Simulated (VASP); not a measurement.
## Two runs on WO3

System: WO3 (Pmmn, 8 atoms in the cell).
Method of the first run: Kohn-Sham DFT of a periodic cell, PBE, VASP PAW PBE potentials, recommended, no spin polarisation (VASP 6.6.1).

The structure derives from an entry of the Crystallography Open Database. 

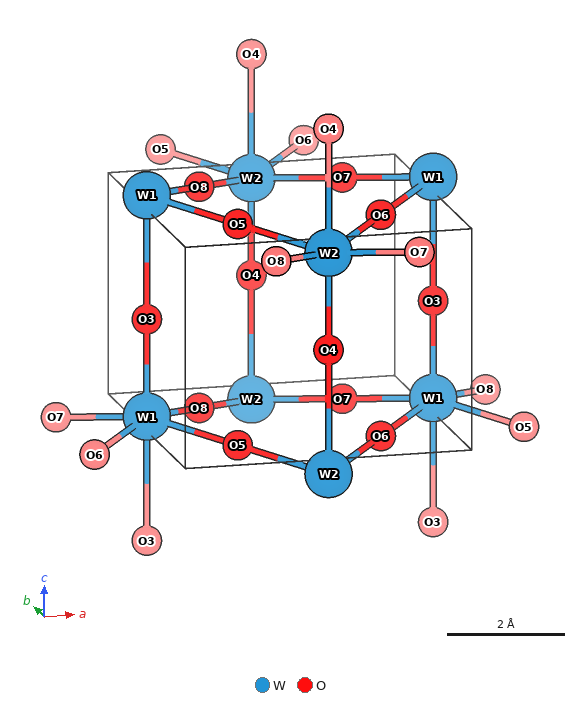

The input geometry (ball-and-stick view of the cell of the calculation, seen slightly off an axis; neighbours outside the cell are drawn fainter; atoms are numbered from 1 in the order of the input).

### INCAR, the first run
```
PREC = Accurate
ENCUT = 520
EDIFF = 1E-6
ISMEAR = -1
SIGMA = 0.05
LREAL = F
LASPH = T
NELM = 60
ALGO = Normal
ISIF = 2
LWAVE = F
LCHARG = F
GGA = PE
```

### KPOINTS, the first run
```
Automatic mesh
0
Gamma
  4 4 5
```

### POSCAR, the first run
```
WO3
1.0
    5.0909760000      0.0000000000      0.0000000000
    0.0000000000      5.3031000000      0.0000000000
    0.0000000000      0.0000000000      3.9348000000
W O
2 6
Direct
    0.0000000000      0.5000000000      0.0664000000
    0.5000000000      0.0000000000      0.9336000000
    0.0000000000      0.5000000000      0.5060000000
    0.5000000000      0.0000000000      0.4940000000
    0.2500000000      0.2500000000      0.0000000000
    0.7500000000      0.2500000000      0.0000000000
    0.7500000000      0.7500000000      0.0000000000
    0.2500000000      0.7500000000      0.0000000000
```

Launched with:
```bash
cat potpaw_PBE.64/W_sv/POTCAR potpaw_PBE.64/O/POTCAR > POTCAR
mpirun -np 1 vasp_std > vasp.out
```

Hardware: 1 thread of Intel Xeon @ 2.50GHz (Skylake/Cascade Lake), 96 GiB of memory available, shared host.

### OSZICAR and lines of OUTCAR (the first run)
```
N       E                     dE             d eps       ncg     rms          rms(c)
DAV:   1     0.734630687619E+03    0.73463E+03   -0.37950E+04  2180   0.176E+03
DAV:   2    -0.353147634334E+02   -0.76995E+03   -0.74531E+03  2518   0.512E+02
DAV:   3    -0.887968110166E+02   -0.53482E+02   -0.53058E+02  2364   0.141E+02
DAV:   4    -0.898529030208E+02   -0.10561E+01   -0.10535E+01  2378   0.213E+01
DAV:   5    -0.898732243578E+02   -0.20321E-01   -0.20319E-01  2238   0.296E+00    0.787E+01
DAV:   6    -0.728813590386E+02    0.16992E+02   -0.86259E+01  2370   0.640E+01    0.205E+01
DAV:   7    -0.724863590177E+02    0.39500E+00   -0.74039E+00  2188   0.180E+01    0.180E+01
DAV:   8    -0.722547907295E+02    0.23157E+00   -0.11633E+00  2396   0.914E+00    0.250E+00
DAV:   9    -0.722310083018E+02    0.23782E-01   -0.10297E-01  2382   0.260E+00    0.583E-01
DAV:  10    -0.722314365415E+02   -0.42824E-03   -0.13988E-02  2446   0.909E-01    0.619E-01
DAV:  11    -0.722313208501E+02    0.11569E-03   -0.27530E-03  2392   0.415E-01    0.414E-02
DAV:  12    -0.722313552893E+02   -0.34439E-04   -0.16159E-04  2322   0.100E-01    0.388E-02
DAV:  13    -0.722313632824E+02   -0.79931E-05   -0.47044E-05  2312   0.622E-02    0.165E-02
DAV:  14    -0.722313638291E+02   -0.54673E-06   -0.80107E-06  2294   0.207E-02
   1 F= -.72231364E+02 E0= -.72231307E+02  d E =-.112882E-03
[... from OUTCAR:]
  free energy    TOTEN  =       -72.23136383 eV
  energy without entropy =      -72.23125095  energy(sigma->0) =      -72.23130739
 E-fermi :   2.4546     XC(G=0):  -9.8848     alpha+bet : -9.6679
  free  energy   TOTEN  =       -72.2313638291 eV
  energy  without entropy=      -72.2312509472  energy(sigma->0) =      -72.23130739
```

For the second run the input was changed thus:
```diff
-    5.0909760000      0.0000000000      0.0000000000
+    5.2500690000      0.0000000000      0.0000000000
```

How does the second run compare with the first run?

With the same functional and potentials, the second run lies 51.3 meV per atom lower. The gap on the mesh goes from 0.67 to 0.64 eV. The pressure goes from 21.32 to 12.29 GPa. The largest force goes from 1.705 to 1.580 eV/Å. The volume per atom goes from 13.28 to 13.69 Å³. The number of SCF iterations is the same. The plane waves at Γ go from 2884.0 to 2976.0.

### OSZICAR and lines of OUTCAR (the second run)
```
N       E                     dE             d eps       ncg     rms          rms(c)
DAV:   1     0.710750864373E+03    0.71075E+03   -0.37939E+04  2228   0.175E+03
DAV:   2    -0.373620419197E+02   -0.74811E+03   -0.72332E+03  2478   0.504E+02
DAV:   3    -0.894590638015E+02   -0.52097E+02   -0.51671E+02  2354   0.138E+02
DAV:   4    -0.905288429127E+02   -0.10698E+01   -0.10670E+01  2364   0.213E+01
DAV:   5    -0.905515803896E+02   -0.22737E-01   -0.22730E-01  2268   0.303E+00    0.740E+01
DAV:   6    -0.734284741371E+02    0.17123E+02   -0.89245E+01  2408   0.639E+01    0.187E+01
DAV:   7    -0.729373975598E+02    0.49108E+00   -0.84285E+00  2210   0.189E+01    0.173E+01
DAV:   8    -0.726786903851E+02    0.25871E+00   -0.14142E+00  2444   0.986E+00    0.317E+00
DAV:   9    -0.726418450334E+02    0.36845E-01   -0.13421E-01  2382   0.295E+00    0.523E-01
DAV:  10    -0.726423006684E+02   -0.45563E-03   -0.16341E-02  2422   0.993E-01    0.665E-01
DAV:  11    -0.726419572212E+02    0.34345E-03   -0.31154E-03  2316   0.465E-01    0.422E-02
DAV:  12    -0.726419999012E+02   -0.42680E-04   -0.14367E-04  2458   0.885E-02    0.209E-02
DAV:  13    -0.726420027331E+02   -0.28318E-05   -0.13661E-05  2526   0.303E-02    0.924E-03
DAV:  14    -0.726420028875E+02   -0.15448E-06   -0.78555E-07  1272   0.759E-03
   1 F= -.72642003E+02 E0= -.72641930E+02  d E =-.145637E-03
[... from OUTCAR:]
  free energy    TOTEN  =       -72.64200289 eV
  energy without entropy =      -72.64185725  energy(sigma->0) =      -72.64193007
 E-fermi :   2.1700     XC(G=0):  -9.7374     alpha+bet : -9.3750
  free  energy   TOTEN  =       -72.6420028875 eV
  energy  without entropy=      -72.6418572502  energy(sigma->0) =      -72.64193007
```

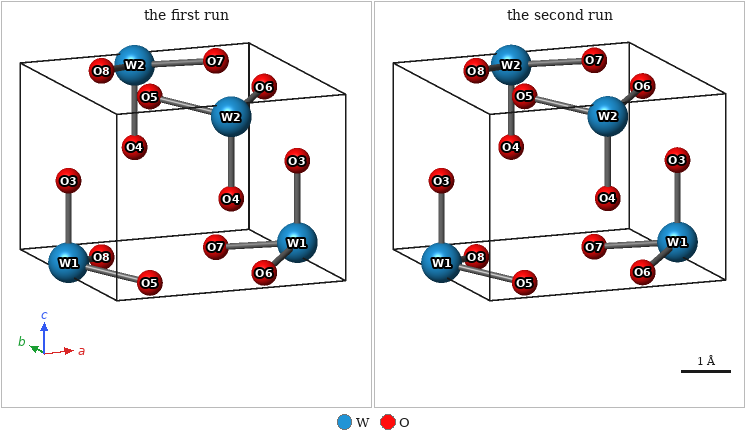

The two input geometries at one scale (ball-and-stick view of the cell of the calculation, seen slightly off an axis). No atom moves by more than 0.005 Å relative to the cell. The volume changes by +3.1 %, with a 5.091 → 5.250 Å (+3.1 %), b stays at 5.303 Å, c stays at 3.935 Å. Among the contacts that change: W1–O5 1.856 → 1.884 Å.

### The two runs side by side

```csv
quantity,the first run,the second run
outcome,converged,converged
free energy per atom (eV),−9.0289,−9.0803
gap on the mesh (eV),0.67,0.64
pressure (GPa),21.32,12.29
volume per atom (Å³),13.28,13.69
largest force (eV/Å),1.705,1.580
SCF iterations,14,14
irreducible k-points,27,27
plane waves at Γ,2884,2976
```

For both runs: Spin–orbit coupling is left out, which matters for W. For the first run: The cell is under a pressure of 21 GPa at this level, so it is not at its volume of zero pressure. For the second run: The cell is under a pressure of 12.3 GPa at this level, so it is not at its volume of zero pressure.

Cost: of two timed runs behind this (PBE single point; inputs of 8 atoms), the shorter took 89 s of wall time and the longer 97 s, on one MPI rank of Intel Xeon Platinum 8259CL (Skylake/Cascade Lake). The machines were shared with other jobs.
